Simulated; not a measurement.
System: InGaAs₂, space group P-4m2 (No. 115).

The given structure:
```yaml
crystal:
  lattice:
    - [4.15328, 0.00000, 0.00000]
    - [0.00000, 4.15328, 0.00000]
    - [0.00000, 0.00000, 5.92230]
  atoms:
    - { symbol: In, position: [0.00000, 0.00000, 0.50000] }
    - { symbol: Ga, position: [0.50000, 0.50000, 0.00000] }
    - { symbol: As, position: [0.50000, 0.00000, 0.76989] }
    - { symbol: As, position: [0.00000, 0.50000, 0.23011] }
```

How it was computed, with an electronic-structure code: energy, stress and cell of a relaxed crystal along a series of strains, atoms and what the cell freedom names relaxed within the symmetry; stress is positive in compression; plane waves with PAW datasets, Γ-centred k mesh; energies extrapolated to zero smearing. Level: r2SCAN, no spin polarisation.

```json
{"setting": "wave cutoff", "value": "500 eV"}
{"setting": "k mesh", "value": "8×8×6"}
{"setting": "occupations", "value": "Gaussian"}
{"setting": "smearing width", "value": "0.01 eV"}
{"setting": "strain kind", "value": "uniaxial along c"}
{"setting": "cell freedom", "value": "lengths a and b free, angles held"}
```

Describe the result: the energy change, stress zz, band gap and volume change against strain. The strain takes the values −3, −2, −1, 0, 1, 2, 3 %.

The energy rises on both sides of the starting structure, which is therefore the lowest of these points. The energy change is 4.67 meV/atom at strain −3 % and 4.96 meV/atom at 3 %; the lowest computed point is at strain 0 % (0.00 meV/atom), and no other minimum shows. The stress zz falls from 1.89 GPa at strain −3 % to −2.13 GPa at 3 %, and changes sign near 0 %. The band gap stays open and runs from 0.397 eV at strain −3 % to 0.156 eV at 3 %.

| strain (%) | energy change (meV/atom) | stress zz (GPa) | band gap (eV) | volume change (%) |
| --- | --- | --- | --- | --- |
| −3 | 4.67 | 1.89 | 0.397 | −0.99 |
| −2 | 2.09 | 1.28 | 0.371 | −0.66 |
| −1 | 0.53 | 0.65 | 0.336 | −0.36 |
| 0 | 0.00 | −0.02 | 0.295 | 0.00 |
| 1 | 0.55 | −0.69 | 0.254 | 0.29 |
| 2 | 2.19 | −1.40 | 0.207 | 0.64 |
| 3 | 4.96 | −2.13 | 0.156 | 1.00 |

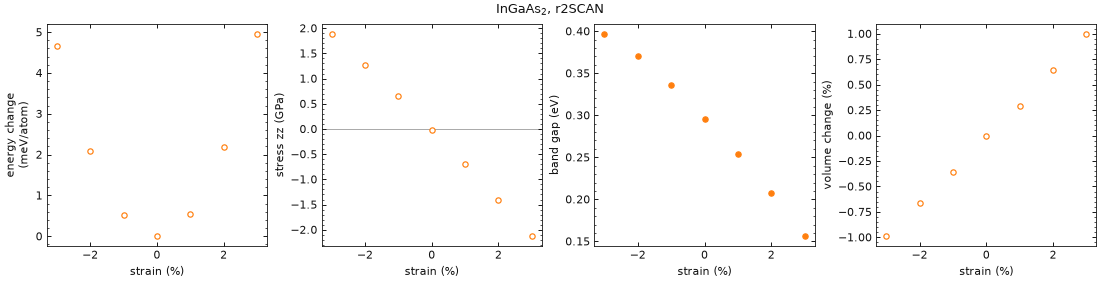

Keep in mind: a crossing between the sampled k points may be missed.

Wall-clock times with 4 atoms in the input: r2SCAN single point, 36 s; r2SCAN cell relaxation (6 runs), 2 to 2.9 min each. They ran on one thread of Intel Xeon Platinum 8375C (Ice Lake). Launch command: `dft run input.yaml --threads 1 --pin off --max-ram 2560MiB --backend cpu --events-out ev --progress --plain --runs-dir out`. The times give a sense of scale, and aren't a controlled comparison. The hosts were shared with other jobs. The program was a development build.
